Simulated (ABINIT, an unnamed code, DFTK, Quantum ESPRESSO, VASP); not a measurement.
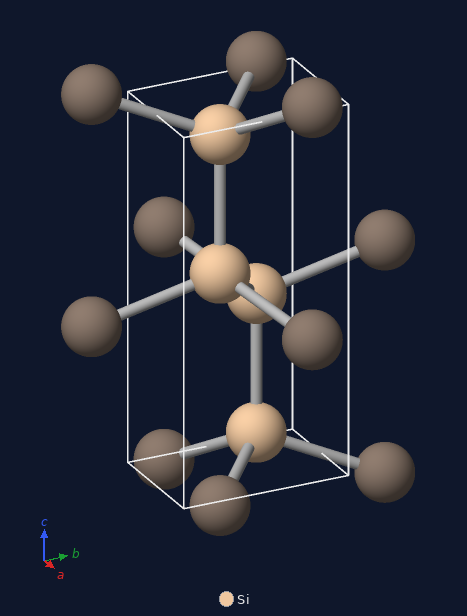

Si, hexagonal diamond (lonsdaleite type), space group P6₃/mmc (No. 194), a = 3.831 Å, b = 3.831 Å, c = 6.333 Å, α = 90.00°, β = 90.00°, γ = 120.00°. Ball-and-stick representation of a periodic structure, projected slightly off an axis. One conventional unit cell is framed, with atoms on its boundary repeated. The first bonded neighbours in the surrounding cells are also shown, in fainter colours. The cell is a structure listed in the Materials Project. This isn't the form of Si at room conditions, which is diamond.

One fixed geometry in five programs or potential sets. Alike in all runs: functional PBE; k mesh 8 × 8 × 4 on the run's cell of 4 atoms; occupations fermi-dirac, width 0.05 eV; no spin polarisation; no spin-orbit coupling.

| program | gap (eV) | pressure (GPa) |
| --- | --- | --- |
| DFTK (PseudoDojo 0.4.1 standard) | 0.42 | 1.4 |
| ABINIT (JTH PAW PBE v2.0) | 0.43 | 1.3 |
| unnamed code (unnamed-code PAW soft_1) | 0.42 | 1.4 |
| Quantum ESPRESSO (SSSP 1.3 efficiency) | ? | ? |
| VASP (PBE potentials, release 64 Si) | 0.42 | 1.4 |

**Estimate the row of Quantum ESPRESSO (SSSP 1.3 efficiency).**

A gap of 0.42 eV and a pressure of 1.4 GPa. The other rows span 0.42 to 0.43 eV and 1.3 to 1.4 GPa.

**Is this cell larger or smaller than the equilibrium cell of this functional?**

Smaller: all pressures given are positive (1.3 to 1.4 GPa), so its volume would grow, if only a little in a stiff crystal.

Gaps are the least found among the computed k-points, which can miss the band edges. Plane-wave pressures hold the error of each finite cutoff.

Run times:

|  | DFTK | ABINIT | unnamed code | Quantum ESPRESSO | VASP |
| --- | --- | --- | --- | --- | --- |
| wall time | — | — | 1.5 s | — | — |
| run on | 1 thread | 1 thread | 1 thread | 1 thread | 1 core |
| processor | Intel Xeon Platinum 8581C (Emerald Rapids) | Intel Xeon 6975P-C (Granite Rapids) | Intel Xeon at 2.3 GHz | Arm Neoverse V2 | Intel Xeon Platinum 8559C (Emerald Rapids) |
| launch command | `julia --threads=1 run.jl` | `abinit run.abi > log 2>&1` | `dft run input.yaml --threads 1 --pin off --max-ram 3584MiB --backend cpu --events-out ev --progress --plain --runs-dir out` | `OMP_NUM_THREADS=1 pw.x -in pw.in > pw.out` | `mpirun -np 1 vasp_std > vasp.out` |

Each run was timed once on a host shared with other jobs, which can slow it. A run may also have computed things that aren't shown. The unnamed code was a development build. Quantum ESPRESSO was version 7.5.
